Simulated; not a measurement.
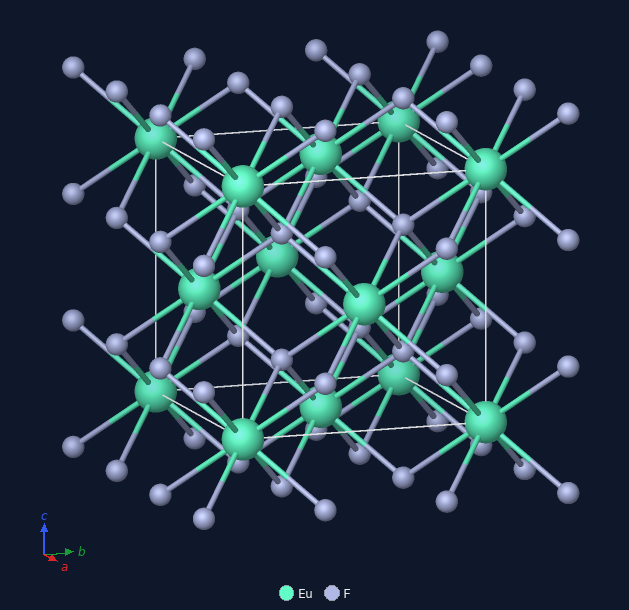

The structure above is drawn in ball-and-stick style and viewed slightly off an axis. The wireframe shows the conventional unit cell. Bonds that leave the box are completed with the atoms at their other ends.

Cell: a = 5.80 Å, b = 5.80 Å, c = 5.80 Å, α = 90.00°, β = 90.00°, γ = 90.00°.

The composition is EuF2.

What lattice type does the structure have?

Answer. Face-centred cubic.

What space-group symmetry does the structure have?

Answer. Fm-3m (No. 225), with Eu on 4a and F on 8c.

Which known structure type is this?

Answer. Fluorite (CaF₂ type).

What is Eu bonded to?

Answer. Each Eu has eight F in a cubic arrangement at about 2.5 Å.

What surrounds each F atom?

Answer. Four Eu in a tetrahedral arrangement at about 2.5 Å.

The cell started as a structure as deposited in the Crystallography Open Database. Earlier steps of the study may have refined or changed the cell and positions. A calculation with the program used it as input.

Run time: the run behind this (3 atoms in its input) took 26 s of wall time on one thread (processor not recorded). The program was a development build.
